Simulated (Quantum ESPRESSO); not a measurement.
Run report: NaBi, band-structure run (part 1 of 3)

The run: band-structure run of NaBi (2 atoms in the cell). Method and program: Kohn-Sham DFT of a periodic cell, PBE, spin-orbit coupling, PseudoDojo 0.4 FR PBE standard, no spin polarisation (Quantum ESPRESSO 7.5).

The structure derives from a Materials Project entry.

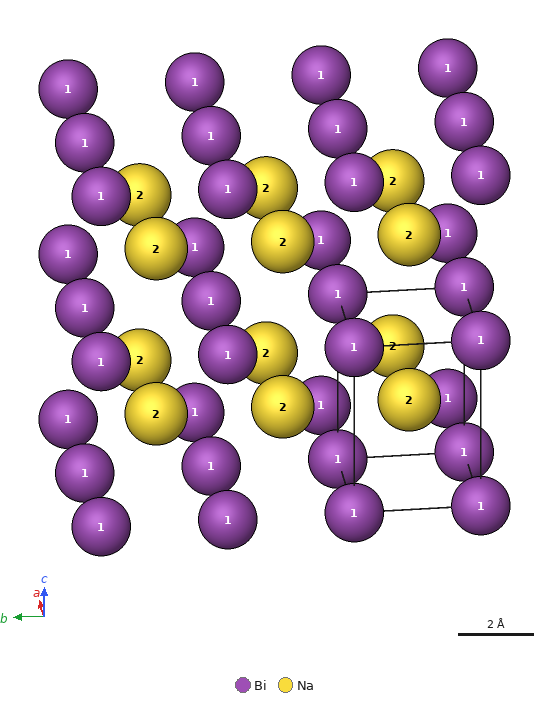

The input geometry (spheres-only view of the cell of the calculation, repeated 2 × 3 × 2, seen at an oblique angle; atoms are numbered from 1 in the order of the input).

### Summary

| quantity | value |
| --- | --- |
| outcome | converged |
| space group (tolerance 0.01 Å) | P4/mmm (123) |
| electrons treated | 24 |
| free energy | −3473.1198 eV |
| Fermi energy | 7.956 eV |
| gap on the k-point mesh | none (metallic) |
| pressure | 1.43 GPa |
| largest force (length of the vector) | under 0.001 eV/Å |
| hardware | 1 thread of Intel Xeon @ 2.90GHz (Ice Lake), 16 GiB of memory available, shared host |
| wall time | 9 min |
| peak memory | 0.51 GiB |

The record of the run, not the program, notes: eigenvalues not converged.

### Input
```
&CONTROL
  calculation = 'scf'
  prefix = 'pwscf'
  outdir = './tmp'
  pseudo_dir = './pseudo'
  tprnfor = .true.
  tstress = .true.
  disk_io = 'low'
/
&SYSTEM
  ibrav = 0
  nat = 2
  ntyp = 2
  ecutwfc = 88
  nbnd = 38
  occupations = 'smearing'
  smearing = 'fd'
  degauss = 0.00367493
  noncolin = .true.
  lspinorb = .true.
/
&ELECTRONS
  conv_thr = 4d-10
  electron_maxstep = 120
  mixing_beta = 0.5
/
ATOMIC_SPECIES
Bi   208.9804 Bi.upf
Na    22.9898 Na.upf
CELL_PARAMETERS bohr
   6.4349022404    0.0000000000    0.0000000000
   0.0000000000    6.4349022404    0.0000000000
   0.0000000000    0.0000000000    9.1975590024
ATOMIC_POSITIONS bohr
Bi     0.0000000000    0.0000000000    0.0000000000
Na     3.2174511202    3.2174511202    4.5987795012
K_POINTS automatic
8 8 6 0 0 0
```

### File bands.in
```
&CONTROL
  calculation = 'bands'
  prefix = 'pwscf'
  outdir = './tmp'
  pseudo_dir = './pseudo'
  disk_io = 'low'
  verbosity = 'high'
/
&SYSTEM
  ibrav = 0
  nat = 2
  ntyp = 2
  ecutwfc = 88
  nbnd = 38
  occupations = 'smearing'
  smearing = 'fd'
  degauss = 0.00367493
  noncolin = .true.
  lspinorb = .true.
/
&ELECTRONS
  conv_thr = 1d-08
  electron_maxstep = 120
  mixing_beta = 0.5
  diago_full_acc = .true.
/
ATOMIC_SPECIES
Bi   208.9804 Bi.upf
Na    22.9898 Na.upf
CELL_PARAMETERS bohr
   6.4349022404    0.0000000000    0.0000000000
   0.0000000000    6.4349022404    0.0000000000
   0.0000000000    0.0000000000    9.1975590024
ATOMIC_POSITIONS bohr
Bi     0.0000000000    0.0000000000    0.0000000000
Na     3.2174511202    3.2174511202    4.5987795012
K_POINTS crystal
60
 0.0000000000  0.0000000000  0.0000000000 1
 0.0000000000  0.0833333333  0.0000000000 1
 0.0000000000  0.1666666667  0.0000000000 1
 0.0000000000  0.2500000000  0.0000000000 1
 0.0000000000  0.3333333333  0.0000000000 1
 0.0000000000  0.4166666667  0.0000000000 1
 0.0000000000  0.5000000000  0.0000000000 1
 0.0833333333  0.5000000000  0.0000000000 1
 0.1666666667  0.5000000000  0.0000000000 1
 0.2500000000  0.5000000000  0.0000000000 1
 0.3333333333  0.5000000000  0.0000000000 1
 0.4166666667  0.5000000000  0.0000000000 1
 0.5000000000  0.5000000000  0.0000000000 1
 0.4444444444  0.4444444444  0.0000000000 1
 0.3888888889  0.3888888889  0.0000000000 1
 0.3333333333  0.3333333333  0.0000000000 1
 0.2777777778  0.2777777778  0.0000000000 1
 0.2222222222  0.2222222222  0.0000000000 1
 0.1666666667  0.1666666667  0.0000000000 1
 0.1111111111  0.1111111111  0.0000000000 1
 0.0555555556  0.0555555556  0.0000000000 1
 0.0000000000  0.0000000000  0.0000000000 1
 0.0000000000  0.0000000000  0.1250000000 1
 0.0000000000  0.0000000000  0.2500000000 1
 0.0000000000  0.0000000000  0.3750000000 1
 0.0000000000  0.0000000000  0.5000000000 1
 0.0000000000  0.0833333333  0.5000000000 1
 0.0000000000  0.1666666667  0.5000000000 1
 0.0000000000  0.2500000000  0.5000000000 1
 0.0000000000  0.3333333333  0.5000000000 1
 0.0000000000  0.4166666667  0.5000000000 1
 0.0000000000  0.5000000000  0.5000000000 1
 0.0714285714  0.5000000000  0.5000000000 1
 0.1428571429  0.5000000000  0.5000000000 1
 0.2142857143  0.5000000000  0.5000000000 1
 0.2857142857  0.5000000000  0.5000000000 1
 0.3571428571  0.5000000000  0.5000000000 1
 0.4285714286  0.5000000000  0.5000000000 1
 0.5000000000  0.5000000000  0.5000000000 1
 0.4500000000  0.4500000000  0.5000000000 1
 0.4000000000  0.4000000000  0.5000000000 1
 0.3500000000  0.3500000000  0.5000000000 1
 0.3000000000  0.3000000000  0.5000000000 1
 0.2500000000  0.2500000000  0.5000000000 1
 0.2000000000  0.2000000000  0.5000000000 1
 0.1500000000  0.1500000000  0.5000000000 1
 0.1000000000  0.1000000000  0.5000000000 1
 0.0500000000  0.0500000000  0.5000000000 1
 0.0000000000  0.0000000000  0.5000000000 1
 0.0000000000  0.5000000000  0.0000000000 1
 0.0000000000  0.5000000000  0.1000000000 1
 0.0000000000  0.5000000000  0.2000000000 1
 0.0000000000  0.5000000000  0.3000000000 1
 0.0000000000  0.5000000000  0.4000000000 1
 0.0000000000  0.5000000000  0.5000000000 1
 0.5000000000  0.5000000000  0.0000000000 1
 0.5000000000  0.5000000000  0.1250000000 1
 0.5000000000  0.5000000000  0.2500000000 1
 0.5000000000  0.5000000000  0.3750000000 1
 0.5000000000  0.5000000000  0.5000000000 1
```

Launch command:
```bash
OMP_NUM_THREADS=1 pw.x -in pw.in > pw.out
OMP_NUM_THREADS=1 pw.x -in bands.in > bands.out
```

### Output
```
This program is part of the open-source Quantum ESPRESSO suite
     for quantum simulation of materials; please cite
         "P. Giannozzi et al., J. Phys.:Condens. Matter 21 395502 (2009);
         "P. Giannozzi et al., J. Phys.:Condens. Matter 29 465901 (2017);
         "P. Giannozzi et al., J. Chem. Phys. 152 154105 (2020);
          URL
     in publications or presentations arising from this work. More details at

     Message from routine setup:
     using ibrav=0 with symmetry is DISCOURAGED, use correct ibrav instead

     G-vector sticks info
     --------------------
     sticks:   dense  smooth     PW     G-vecs:    dense   smooth      PW
     Sum        1161    1161    341                42415    42415    6745

     Using Slab Decomposition

     bravais-lattice index     =            0
     lattice parameter (alat)  =       6.4349  a.u.
     unit-cell volume          =     380.8522 (a.u.)^3
     number of atoms/cell      =            2
     number of atomic types    =            2
     number of electrons       =        24.00
     number of Kohn-Sham states=           38
     kinetic-energy cutoff     =      88.0000  Ry
     charge density cutoff     =     352.0000  Ry
     scf convergence threshold =      4.0E-10
     mixing beta               =       0.5000
     number of iterations used =            8  plain     mixing
     Exchange-correlation= PBE
                           (   1   4   3   4   0   0   0)
     Non magnetic calculation with spin-orbit

     celldm(1)=   6.434902  celldm(2)=   0.000000  celldm(3)=   0.000000
     celldm(4)=   0.000000  celldm(5)=   0.000000  celldm(6)=   0.000000

     crystal axes: (cart. coord. in units of alat)
               a(1) = (   1.000000   0.000000   0.000000 )
               a(2) = (   0.000000   1.000000   0.000000 )
               a(3) = (   0.000000   0.000000   1.429324 )

     reciprocal axes: (cart. coord. in units 2 pi/alat)
               b(1) = (  1.000000  0.000000  0.000000 )
               b(2) = (  0.000000  1.000000  0.000000 )
               b(3) = (  0.000000  0.000000  0.699632 )

     PseudoPot. # 1 for Bi read from file:
     Bi.upf
     Pseudo is Norm-conserving + core correction, Zval = 15.0
     Generated using ONCVPSP code by D. R. Hamann
     Using radial grid of 1562 points, 10 beta functions with:
                l(1) =   0
                l(2) =   0
                l(3) =   1
                l(4) =   1
                l(5) =   1
                l(6) =   1
                l(7) =   2
                l(8) =   2
                l(9) =   2
               l(10) =   2

     PseudoPot. # 2 for Na read from file:
     Na.upf
     Pseudo is Norm-conserving, Zval =  9.0
     Generated using ONCVPSP code by D. R. Hamann
     Using radial grid of 1992 points,  6 beta functions with:
                l(1) =   0
                l(2) =   0
                l(3) =   1
                l(4) =   1
                l(5) =   1
                l(6) =   1

     atomic species   valence    mass     pseudopotential
     Bi               15.00   208.98040     Bi( 1.00)
     Na                9.00    22.98980     Na( 1.00)

     16 Sym. Ops., with inversion, found

   Cartesian axes

     site n.     atom                  positions (alat units)
         1        Bi     tau(   1) = (   0.0000000   0.0000000   0.0000000  )
         2        Na     tau(   2) = (   0.5000000   0.5000000   0.7146619  )

     number of k points=    60  Fermi-Dirac smearing, width (Ry)=  0.0037
                       cart. coord. in units 2pi/alat
        k(    1) = (   0.0000000   0.0000000   0.0000000), wk =   0.0026042
        k(    2) = (   0.0000000   0.0000000   0.1166053), wk =   0.0052083
        k(    3) = (   0.0000000   0.0000000   0.2332105), wk =   0.0052083
        k(    4) = (   0.0000000   0.0000000  -0.3498158), wk =   0.0026042
        k(    5) = (   0.0000000   0.1250000   0.0000000), wk =   0.0104167
        k(    6) = (   0.0000000   0.1250000   0.1166053), wk =   0.0208333
        k(    7) = (   0.0000000   0.1250000   0.2332105), wk =   0.0208333
        k(    8) = (   0.0000000   0.1250000  -0.3498158), wk =   0.0104167
        k(    9) = (   0.0000000   0.2500000   0.0000000), wk =   0.0104167
        k(   10) = (   0.0000000   0.2500000   0.1166053), wk =   0.0208333
        k(   11) = (   0.0000000   0.2500000   0.2332105), wk =   0.0208333
        k(   12) = (   0.0000000   0.2500000  -0.3498158), wk =   0.0104167
        k(   13) = (   0.0000000   0.3750000   0.0000000), wk =   0.0104167
        k(   14) = (   0.0000000   0.3750000   0.1166053), wk =   0.0208333
        k(   15) = (   0.0000000   0.3750000   0.2332105), wk =   0.0208333
        k(   16) = (   0.0000000   0.3750000  -0.3498158), wk =   0.0104167
        k(   17) = (   0.0000000  -0.5000000   0.0000000), wk =   0.0052083
        k(   18) = (   0.0000000  -0.5000000   0.1166053), wk =   0.0104167
        k(   19) = (   0.0000000  -0.5000000   0.2332105), wk =   0.0104167
        k(   20) = (   0.0000000  -0.5000000  -0.3498158), wk =   0.0052083
        k(   21) = (   0.1250000   0.1250000   0.0000000), wk =   0.0104167
        k(   22) = (   0.1250000   0.1250000   0.1166053), wk =   0.0208333
        k(   23) = (   0.1250000   0.1250000   0.2332105), wk =   0.0208333
        k(   24) = (   0.1250000   0.1250000  -0.3498158), wk =   0.0104167
        k(   25) = (   0.1250000   0.2500000   0.0000000), wk =   0.0208333
        k(   26) = (   0.1250000   0.2500000   0.1166053), wk =   0.0416667
        k(   27) = (   0.1250000   0.2500000   0.2332105), wk =   0.0416667
        k(   28) = (   0.1250000   0.2500000  -0.3498158), wk =   0.0208333
        k(   29) = (   0.1250000   0.3750000   0.0000000), wk =   0.0208333
        k(   30) = (   0.1250000   0.3750000   0.1166053), wk =   0.0416667
        k(   31) = (   0.1250000   0.3750000   0.2332105), wk =   0.0416667
        k(   32) = (   0.1250000   0.3750000  -0.3498158), wk =   0.0208333
        k(   33) = (   0.1250000  -0.5000000   0.0000000), wk =   0.0104167
        k(   34) = (   0.1250000  -0.5000000   0.1166053), wk =   0.0208333
        k(   35) = (   0.1250000  -0.5000000   0.2332105), wk =   0.0208333
        k(   36) = (   0.1250000  -0.5000000  -0.3498158), wk =   0.0104167
        k(   37) = (   0.2500000   0.2500000   0.0000000), wk =   0.0104167
        k(   38) = (   0.2500000   0.2500000   0.1166053), wk =   0.0208333
        k(   39) = (   0.2500000   0.2500000   0.2332105), wk =   0.0208333
        k(   40) = (   0.2500000   0.2500000  -0.3498158), wk =   0.0104167
        k(   41) = (   0.2500000   0.3750000   0.0000000), wk =   0.0208333
        k(   42) = (   0.2500000   0.3750000   0.1166053), wk =   0.0416667
        k(   43) = (   0.2500000   0.3750000   0.2332105), wk =   0.0416667
        k(   44) = (   0.2500000   0.3750000  -0.3498158), wk =   0.0208333
        k(   45) = (   0.2500000  -0.5000000   0.0000000), wk =   0.0104167
        k(   46) = (   0.2500000  -0.5000000   0.1166053), wk =   0.0208333
        k(   47) = (   0.2500000  -0.5000000   0.2332105), wk =   0.0208333
        k(   48) = (   0.2500000  -0.5000000  -0.3498158), wk =   0.0104167
        k(   49) = (   0.3750000   0.3750000   0.0000000), wk =   0.0104167
        k(   50) = (   0.3750000   0.3750000   0.1166053), wk =   0.0208333
        k(   51) = (   0.3750000   0.3750000   0.2332105), wk =   0.0208333
        k(   52) = (   0.3750000   0.3750000  -0.3498158), wk =   0.0104167
        k(   53) = (   0.3750000  -0.5000000   0.0000000), wk =   0.0104167
        k(   54) = (   0.3750000  -0.5000000   0.1166053), wk =   0.0208333
        k(   55) = (   0.3750000  -0.5000000   0.2332105), wk =   0.0208333
        k(   56) = (   0.3750000  -0.5000000  -0.3498158), wk =   0.0104167
        k(   57) = (  -0.5000000  -0.5000000   0.0000000), wk =   0.0026042
        k(   58) = (  -0.5000000  -0.5000000   0.1166053), wk =   0.0052083
        k(   59) = (  -0.5000000  -0.5000000   0.2332105), wk =   0.0052083
        k(   60) = (  -0.5000000  -0.5000000  -0.3498158), wk =   0.0026042

     Dense  grid:    42415 G-vectors     FFT dimensions: (  40,  40,  60)

     Initial potential from superposition of free atoms

     starting charge      23.9926, renormalised to      24.0000
     Starting wfcs are   28 randomized atomic wfcs +   10 random wfcs

     Self-consistent Calculation

     iteration #  1     ecut=    88.00 Ry     beta= 0.50
     Davidson diagonalization with overlap
     ethr =  1.00E-02,  avg # of iterations =  4.8

     Threshold (ethr) on eigenvalues was too large:
     Diagonalizing with lowered threshold

     Davidson diagonalization with overlap
     ethr =  4.49E-05,  avg # of iterations =  5.2

     total energy              =    -255.26909810 Ry
     estimated scf accuracy    <       0.01073831 Ry

     iteration #  2     ecut=    88.00 Ry     beta= 0.50
     Davidson diagonalization with overlap
     ethr =  4.47E-05,  avg # of iterations =  1.6

     total energy              =    -255.26950757 Ry
     estimated scf accuracy    <       0.00142556 Ry

     iteration #  3     ecut=    88.00 Ry     beta= 0.50
     Davidson diagonalization with overlap
     ethr =  5.94E-06,  avg # of iterations =  3.4

     total energy              =    -255.26959445 Ry
     estimated scf accuracy    <       0.00008686 Ry

     iteration #  4     ecut=    88.00 Ry     beta= 0.50
     Davidson diagonalization with overlap
     ethr =  3.62E-07,  avg # of iterations =  2.2

     total energy              =    -255.26959908 Ry
     estimated scf accuracy    <       0.00000603 Ry

     iteration #  5     ecut=    88.00 Ry     beta= 0.50
     Davidson diagonalization with overlap
     ethr =  2.51E-08,  avg # of iterations =  1.8

     total energy              =    -255.26959948 Ry
     estimated scf accuracy    <       0.00000022 Ry

     iteration #  6     ecut=    88.00 Ry     beta= 0.50
     Davidson diagonalization with overlap
     ethr =  9.37E-10,  avg # of iterations =  2.0
```
